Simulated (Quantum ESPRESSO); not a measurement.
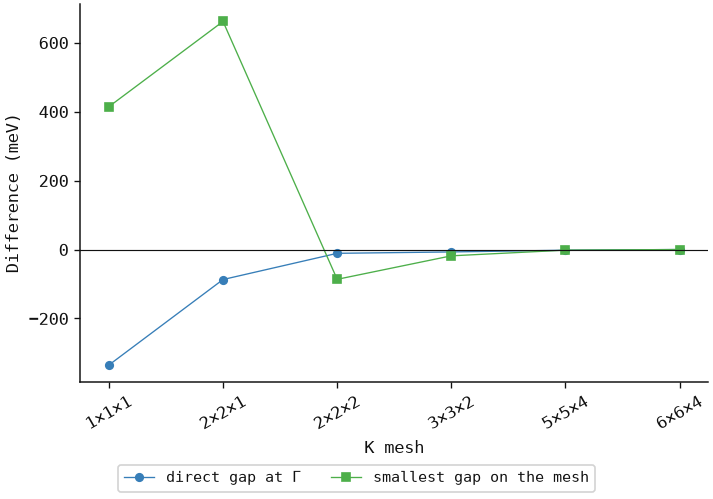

Gaps of BaGaGeH, space group P3m1 (No. 156), 4 atoms in the cell (a = 4.334 Å, c = 5.189 Å (hexagonal axes)) as the k mesh is raised, all else fixed. The plot shows differences from the last run, and for the smallest gap from the finest mesh that holds both band edges. Method: PBEsol, PseudoDojo 0.4 SR PBEsol stringent, no spin polarisation, no spin-orbit coupling, 1687 eV cutoff, cold smearing of 0.05 eV (Quantum ESPRESSO).

Q: How well are these gaps converged with the k mesh?

A: The direct gap at Γ starts −335 meV from the last run and stays within 10 meV of it from 3×3×2 on. The smallest gap needs the band edges (A) on the mesh. The meshes that have them give 0.164 eV (2×2×2), 0.232 eV (3×3×2), 0.248 eV (5×5×4) and 0.250 eV (6×6×4), the last being the best value; the others give 0.664 eV (1×1×1) and 0.912 eV (2×2×1).

| k mesh | direct gap at Γ (eV) | smallest gap on the mesh (eV) |
| --- | --- | --- |
| 1×1×1 | 0.664 | 0.664 |
| 2×2×1 | 0.912 | 0.912 |
| 2×2×2 | 0.988 | 0.164 |
| 3×3×2 | 0.992 | 0.232 |
| 5×5×4 | 0.997 | 0.248 |
| 6×6×4 | 0.999 | 0.250 |

This smearing can shift energies of a crystal with a gap. Spin-orbit coupling is left out, which matters for Ge. LDA, GGA and most meta-GGA functionals understate gaps.

Cost: 6 timed runs behind this (PBEsol single point; inputs of 4 atoms) took 11 s to 3 min of wall time each (median 39 s), on one thread of Arm Neoverse V1. Launch command: `OMP_NUM_THREADS=1 pw.x -in pw.in > pw.out`. The hosts were shared, so the times are rough. Quantum ESPRESSO was version 7.5.
